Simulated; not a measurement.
Input

```
crystal:
  lattice:
    - [2.512075, -1.533597, 0.0]
    - [2.512075, 1.533597, 0.0]
    - [-1.552908, 0.0, 4.803229]
  atoms:
    - { symbol: V, position: [0.0, 0.0, 0.0] }
    - { symbol: O, position: [0.738329, 0.738329, 0.20108] }
    - { symbol: O, position: [0.261671, 0.261671, 0.79892] }
basis:
  ecutwfc: 420
kpoints:
  mp_grid: { grid: [16, 16, 10] }
hamiltonian:
  xc: pbe
scf:
  occupations: { method: gaussian, width: 0.1 }
  lower_state_search: "off"
output:
  forces: true
  stress: true
  eigenvalues: true
  write_density: true
  write_potential: true
  elf: true
  volumetric_format: npy
relax:
  adjacent_minimum: "off"
  f_tol: 0.01
  max_steps: 60
  cell: { stress_tol: 0.05 }
```

Command:

```sh
dft run input.yaml --threads 1 --pin off --max-ram 2560MiB --backend cpu --events-out ev --progress --plain --runs-dir out
```

Below, planes, directions and counts refer to the conventional cell (a = 4.93 Å, b = 2.85 Å, c = 5.70 Å, α = 90.00°, β = 106.30°, γ = 90.00°).

The fields are those of the run's last geometry, not of the input's.

Space group C2/m; a structure from a database of computed crystals, not necessarily the ambient phase; computed without spin polarisation.

Theory: DFT PBE, scalar-relativistic, plane waves, PAW.

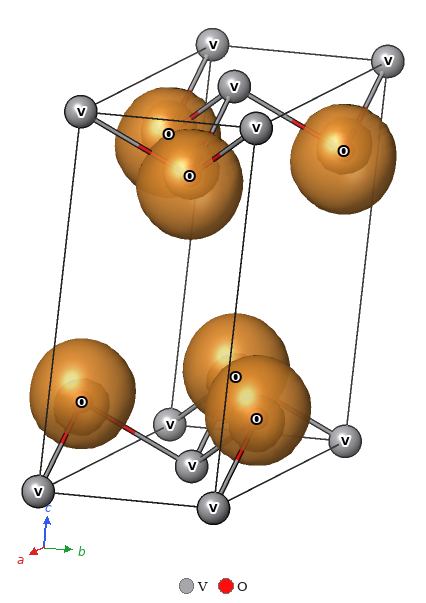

VO2. Isosurface of the ELF at 0.75 (orange), seen slightly off an axis. Core shells and regions of very low density are left out. Sticks mark near contacts.

Core electrons are frozen (PAW), and the valence fields are smoothed inside the atomic spheres.

**Describe the localisation domains.**

The ELF exceeds this value in four regions wrapped around O (the valence shell of each), counted in one cell of 6 atoms. Regions shared between cells count once. Profiles from the grid: V–O (1.94 Å): the ELF peaks at about 0.80 in the valence shell of O, 0.6 Å from its nucleus, and is about 0.20 at the midpoint: no shared electron pair shows on this line.

Time and hardware: the PBE cell relaxation behind this (3 atoms in its input) needed 6.7 min of wall time on one thread of Intel Xeon Platinum 8581C (Emerald Rapids), with a peak memory of 0.77 GiB. The host was shared with other jobs. The program was a development build.
